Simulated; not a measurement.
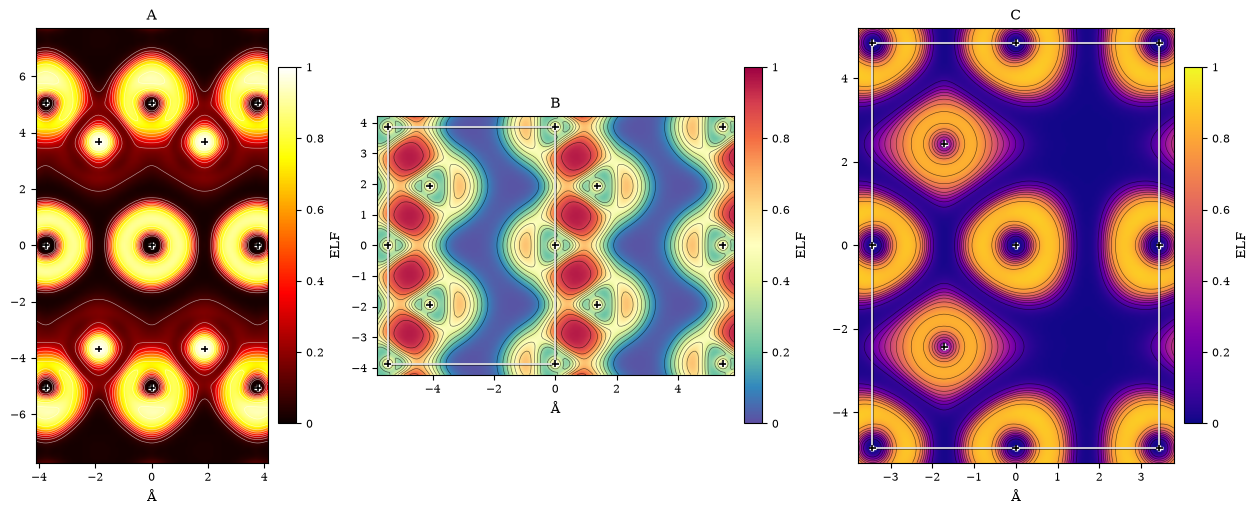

The ELF of 3 systems, each on a plane through atoms (crosses mark nuclei in the plane).

The calculation used DFT PBE, scalar-relativistic, plane waves, PAW.

System 1: CsCo2S2, the (100) plane of the conventional cell. Space group I4/mmm; a cell that goes back to a database of computed crystals (as listed there, or changed since), not necessarily the ambient phase; not relaxed (largest force 0.8 eV/Å); computed pressure about −2 GPa in this cell; spin-polarised.

System 2: Rb2O, the (011) plane of the conventional cell. Space group Fm-3m.

System 3: Si, the (101) plane of the conventional cell. Space group Fd-3m.

### Match each panel to its system.

Panel A is system 1, CsCo2S2: the plane holds Cs, Co and S. Co–S (2.33 Å): the ELF peaks at about 0.85 in the valence shell of S, 0.8 Å from its nucleus, and is about 0.45 at the midpoint. Panel B is system 3, Si: the plane holds Si. Si–Si (2.37 Å): the ELF peaks at about 0.95 between the atoms; a shared electron pair. Panel C is system 2, Rb2O: the plane holds Rb and O. Rb–O (2.97 Å): the ELF is about 0.05 at the midpoint: an ionic contact with no shared pair.

Wall time of the runs: PBE cell relaxation (2 runs, 2 to 3 atoms), 4 to 4.8 s each on 1 to 4 threads; PBE single point (5 atoms), 3.8 min on one thread. They ran on Arm Neoverse V1 or Arm Neoverse V2. This isn't a like-for-like benchmark. The hosts were shared, and the program was a development build.
